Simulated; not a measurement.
# SiO2 (Cristobalite): levels at named points

The task, for SiO2 (Cristobalite): read the levels at named points of the zone under several functionals.

Program: an electronic-structure code. Level of theory: DFT PBEsol, scalar-relativistic, plane waves, PAW. These are calculated values, not measurements.

That is the level of the relaxation; later steps name their own.

1 further run of the same task is left out (set aside as unsound or not needed).

### 1 The starting structure

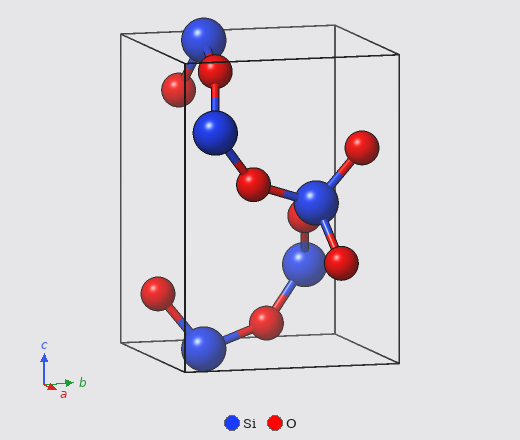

The starting structure, seen slightly off an axis (silicon blue, oxygen red). Atoms on the faces are drawn again on the opposite ones.

As a file:

```xyz
12
Lattice="5.0269 0.0000 0.0000 0.0000 5.0269 0.0000 0.0000 0.0000 7.0056" Properties=species:S:1:pos:R:3 pbc="T T T"
Si    1.4988    1.4988    0.0000
Si    1.0146    4.0123    1.7514
Si    3.5281    3.5281    3.5028
Si    4.0123    1.0146    5.2542
O     1.2043    0.5131    1.2499
O     2.0004    3.7177    3.0013
O     3.8226    4.5138    4.7527
O     3.0265    1.3091    6.5041
O     3.7177    2.0004    4.0043
O     4.5138    3.8226    2.2529
O     1.3091    3.0265    0.5015
O     0.5131    1.2043    5.7557
```

It is the result of an earlier relaxation at this level (volume 14.75 Å³/atom; gap on the mesh: 5.57 eV).

### 2 Band edges over the whole zone

input.yaml

```yaml
crystal:
  lattice:
    - [5.0268852192, 0.0, 0.0]
    - [0.0, 5.0268852192, 0.0]
    - [0.0, 0.0, 7.0056415094]
  atoms:
    - { symbol: Si, position: [0.2981585279, 0.2981585279, 0.0] }
    - { symbol: Si, position: [0.2018414721, 0.7981585279, 0.25] }
    - { symbol: Si, position: [0.7018414721, 0.7018414721, 0.5] }
    - { symbol: Si, position: [0.7981585279, 0.2018414721, 0.75] }
    - { symbol: O, position: [0.2395719931, 0.1020661869, 0.1784157955] }
    - { symbol: O, position: [0.3979338131, 0.7395719931, 0.4284157955] }
    - { symbol: O, position: [0.7604280069, 0.8979338131, 0.6784157955] }
    - { symbol: O, position: [0.6020661869, 0.2604280069, 0.9284157955] }
    - { symbol: O, position: [0.7395719931, 0.3979338131, 0.5715842045] }
    - { symbol: O, position: [0.8979338131, 0.7604280069, 0.3215842045] }
    - { symbol: O, position: [0.2604280069, 0.6020661869, 0.0715842045] }
    - { symbol: O, position: [0.1020661869, 0.2395719931, 0.8215842045] }
basis:
  ecutwfc: 420
kpoints:
  mp_grid: { grid: [6, 6, 4] }
  band_path: { path: [VBM, CBM], npoints: 2 }
hamiltonian:
  xc: pbesol
scf:
  occupations: { method: gaussian, width: 0.02 }
output:
  forces: true
  stress: true
  eigenvalues: true
```

Command:

```
$ dft run input.yaml --threads 4 --pin off --max-ram 10240MiB --backend cpu --events-out ev --progress --plain --runs-dir out
```

What it wrote, cut to the lines that bear on the results:

```text
Warning: RAYON_NUM_THREADS=4 ignored (pool sized by the plan → 4); use --threads N
[...]
Pseudopotentials: kind: paw
Pseudopotential: Si, paw, valence charge 4, recommended cutoff 420 eV (normal), Si.paw
Pseudopotential: O, paw, valence charge 6, recommended cutoff 420 eV (normal), O.paw
Functional definition: PBEsol
[...]
Crystal: 12 atoms, lattice volume = 177.030 Å³
Basis set: ecut = 420 eV, 3491 PW (Γ), exchange–correlation on 72×72×96 points (8 copies of the dense FFT grid, shifted against one another)
Bands: 44, of which v1, the nominal top of the filled ones, is band 32 counted from 1 (31 counted from 0)
Symmetry: 8 space group operations
Space group: P41212 (ITA 92), of the structure as read, at distance tolerance 5.6e-5 Å
k-points: 30 of 144 (time reversal used)
[...]
SCF iter   1: F=—  HF=-6986.502463 eV  |F-HF|=—  |Δ(HF+E_count)|=         —  Δρ=1.06e-2  dr2=1.48e-1  ethr=1.77e-3  ⟨swp⟩=7.6  Hψ=6895  notcnv=0  defer=29
[...]
SCF iter   6: F=-6986.462627 eV  HF=-6986.462627 eV  |F-HF|=1.15e-8  |Δ(HF+E_count)|=   5.73e-7  Δρ=3.16e-6  dr2=1.51e-8  ethr=1.56e-10  ⟨swp⟩=12.4  Hψ=6607  notcnv=0
[...]
NSCF: frozen V_eff on 40 k-points
NSCF: frozen V_eff on 40 k-points
NSCF: frozen V_eff on 40 k-points
NSCF: frozen V_eff on 13 k-points
NSCF: frozen V_eff on 5 k-points
NSCF: frozen V_eff on 5 k-points
NSCF: frozen V_eff on 5 k-points
NSCF: frozen V_eff on 5 k-points
NSCF: frozen V_eff on 3 k-points
SCF converged after 6 iterations
Free energy (F): -6986.462627 eV
[...]
E sigma→0 (E₀):  -6986.462627 eV
Fermi energy:    3.874234 eV
[...]
--- Forces (eV/Å), atoms counted from 1 ---
  atom   1  Si     0.00112449     0.00112449    -0.00000000
  atom   2  Si    -0.00112449     0.00112449    -0.00000000
  atom   3  Si    -0.00112449    -0.00112449     0.00000000
  atom   4  Si     0.00112449    -0.00112449     0.00000000
  atom   5  O     -0.00076985    -0.00180799    -0.00035224
  atom   6  O      0.00180799    -0.00076985    -0.00035224
  atom   7  O      0.00076985     0.00180799    -0.00035224
  atom   8  O     -0.00180799     0.00076985    -0.00035224
[...]
--- Stress (GPa, compression-positive) ---
        0.019143       0.000000       0.000000
        0.000000       0.019143       0.000000
        0.000000       0.000000       0.033287
  P = ⅓ Tr σ = 0.0239 GPa (0.239 kbar)
--- Band table (eV; the first three rows and the last of 30) ---
[...]
```

Run time: 25 s. Hardware: 4 threads of Arm Neoverse V2, shared host; peak memory 0.56 GiB.

### 3 The run at PBEsol

Edit input.yaml of step 2 so:

```diff
@@ -22,3 +22,11 @@
   mp_grid: { grid: [6, 6, 4] }
-  band_path: { path: [VBM, CBM], npoints: 2 }
+  band_path:
+    path:
+      - [0.0, 0.0, 0.0]
+      - [0.0, 0.5, 0.0]
+      - [0.5, 0.5, 0.0]
+      - [0.0, 0.0, 0.5]
+      - [0.0, 0.5, 0.5]
+      - [0.5, 0.5, 0.5]
+    npoints: 1
 hamiltonian:
@@ -27,2 +35,3 @@
   occupations: { method: gaussian, width: 0.02 }
+  n_extra_bands: 9
 output:
```

Command:

```
$ dft run input.yaml --threads 4 --pin off --max-ram 10240MiB --backend cpu --events-out ev --progress --plain --runs-dir out
```

What it wrote, cut to the lines that bear on the results:

```text
Warning: RAYON_NUM_THREADS=4 ignored (pool sized by the plan → 4); use --threads N
scf.n_extra_bands = 9 over 32 filled bands (N_el = 64.0): the run solves 41 bands
[...]
[... 4 set-up lines as earlier in the session ...]
[...]
Crystal: 12 atoms, lattice volume = 177.030 Å³
Basis set: ecut = 420 eV, 3491 PW (Γ), exchange–correlation on 72×72×96 points (8 copies of the dense FFT grid, shifted against one another)
Bands: 41, of which v1, the nominal top of the filled ones, is band 32 counted from 1 (31 counted from 0)
[... 2 set-up lines as earlier in the session ...]
k-points: 30 of 144 (time reversal used)
[...]
NSCF: frozen V_eff on 6 k-points
SCF converged after 6 iterations
Free energy (F): -6986.462627 eV
[...]
E sigma→0 (E₀):  -6986.462627 eV
Fermi energy:    3.874238 eV
[...]
--- Forces (eV/Å), atoms counted from 1 ---
  atom   1  Si     0.00112376     0.00112376     0.00000000
  atom   2  Si    -0.00112376     0.00112376     0.00000000
  atom   3  Si    -0.00112376    -0.00112376    -0.00000000
  atom   4  Si     0.00112376    -0.00112376    -0.00000000
  atom   5  O     -0.00076870    -0.00180455    -0.00035255
  atom   6  O      0.00180455    -0.00076870    -0.00035255
  atom   7  O      0.00076870     0.00180455    -0.00035255
  atom   8  O     -0.00180455     0.00076870    -0.00035255
[...]
--- Stress (GPa, compression-positive) ---
        0.019160       0.000000       0.000000
        0.000000       0.019160       0.000000
        0.000000       0.000000       0.033294
  P = ⅓ Tr σ = 0.0239 GPa (0.239 kbar)
--- Band table (eV; the first three rows and the last of 30) ---
[...]
```

Wall time 7.1 s (4 threads of Arm Neoverse V2, shared host); peak memory 0.51 GiB.

Levels at named points, in eV from the top of the last band filled by count:

| point | band 30 | band 31 | band 32 | band 33 | band 34 | band 35 |
| --- | --- | --- | --- | --- | --- | --- |
| Γ | -0.29 | -0.29 | 0.00 | 5.57 | 8.67 | 8.67 |
| X | -0.65 | -0.48 | -0.48 | 7.58 | 7.58 | 9.12 |
| M | -0.59 | -0.55 | -0.55 | 8.56 | 8.56 | 8.65 |
| Z | -0.52 | -0.39 | -0.39 | 6.80 | 6.80 | 9.26 |
| R | -0.93 | -0.18 | -0.18 | 7.83 | 7.83 | 8.84 |
| A | -0.63 | -0.63 | -0.63 | 9.07 | 9.07 | 9.07 |

### 4 The run at r2SCAN

Edit input.yaml of step 3 so:

```diff
@@ -19,3 +19,3 @@
 basis:
-  ecutwfc: 420
+  ecutwfc: 500
 kpoints:
@@ -32,3 +32,3 @@
 hamiltonian:
-  xc: pbesol
+  xc: r2scan
 scf:
@@ -40 +40,5 @@
   eigenvalues: true
+  write_density: true
+  write_potential: true
+  elf: true
+  volumetric_format: npy
```

Command:

```
$ dft run input.yaml --threads 4 --pin off --max-ram 10240MiB --backend cpu --events-out ev --progress --plain --runs-dir out
```

What it wrote, cut to the lines that bear on the results:

```text
Warning: RAYON_NUM_THREADS=4 ignored (pool sized by the plan → 4); use --threads N
scf.n_extra_bands = 9 over 32 filled bands (N_el = 64.0): the run solves 41 bands
[...]
[... 1 set-up line as earlier in the session ...]
Pseudopotential: Si, paw, valence charge 4, recommended cutoff 500 eV (meta_gga), Si.paw
Pseudopotential: O, paw, valence charge 6, recommended cutoff 500 eV (meta_gga), O.paw
Functional definition: r2SCAN
[...]
Crystal: 12 atoms, lattice volume = 177.030 Å³
Basis set: ecut = 500 eV, 4485 PW (Γ), exchange–correlation on 160×160×216 points (64 copies of the dense FFT grid, shifted against one another)
Bands: 41, of which v1, the nominal top of the filled ones, is band 32 counted from 1 (31 counted from 0)
[... 2 set-up lines as earlier in the session ...]
k-points: 30 of 144 (time reversal used)
[...]
NSCF: frozen V_eff on 6 k-points
SCF converged after 7 iterations
Free energy (F): -7120.285879 eV
[...]
E sigma→0 (E₀):  -7120.285879 eV
Fermi energy:    3.832970 eV
[...]
--- Forces (eV/Å), atoms counted from 1 ---
  atom   1  Si     0.03045075     0.03045075     0.00000000
  atom   2  Si    -0.03045075     0.03045075     0.00000000
  atom   3  Si    -0.03045075    -0.03045075    -0.00000000
  atom   4  Si     0.03045075    -0.03045075    -0.00000000
  atom   5  O      0.01734910    -0.07071526    -0.13065683
  atom   6  O      0.07071526     0.01734910    -0.13065683
  atom   7  O     -0.01734910     0.07071526    -0.13065683
  atom   8  O     -0.07071526    -0.01734910    -0.13065683
[...]
--- Stress (GPa, compression-positive) ---
       -2.154797       0.000000       0.000000
        0.000000      -2.154797       0.000000
        0.000000       0.000000      -2.386814
  P = ⅓ Tr σ = -2.2321 GPa (-22.321 kbar)
--- Band table (eV; the first three rows and the last of 30) ---
[...]
```

Run time: 16 s. Hardware: 4 threads of Arm Neoverse V2, shared host; peak memory 0.82 GiB.

Levels at named points, in eV from the top of the last band filled by count:

```csv
point,band 30,band 31,band 32,band 33,band 34,band 35
Γ,-0.29,-0.29,0.00,6.24,9.57,9.57
X,-0.64,-0.49,-0.49,8.32,8.32,10.00
M,-0.59,-0.55,-0.55,9.34,9.34,9.51
Z,-0.53,-0.40,-0.40,7.49,7.49,10.31
R,-0.93,-0.18,-0.18,8.73,8.73,9.46
A,-0.63,-0.63,-0.63,9.88,9.88,9.88
```

### 5 All levels side by side

```csv
level,k mesh,gap (eV),least direct gap (eV),top at,bottom at,CPU time (s)
PBEsol,6×6×4,5.57,5.57,Γ,Γ,28
r2SCAN,6×6×4,6.24,6.24,Γ,Γ,62
```

Gaps are by band count over the mesh and the named points; a gap of 0 means that the bands overlap or touch.

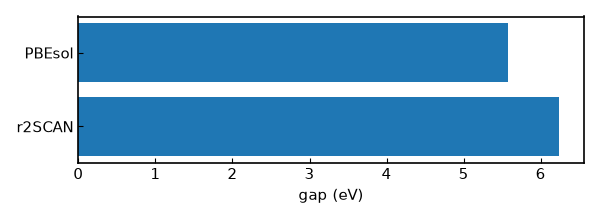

The gap at each level.

### 6 What came out

| quantity | value |
| --- | --- |
| gap, PBEsol | 5.57 eV, direct |
| gap, r2SCAN | 6.24 eV, direct |

**Reading.** The gap runs from 5.57 eV (PBEsol) to 6.24 eV (r2SCAN).

The gaps are Kohn-Sham values of a semilocal functional, not quasiparticle or optical gaps. Such gaps usually fall short of the measured ones.
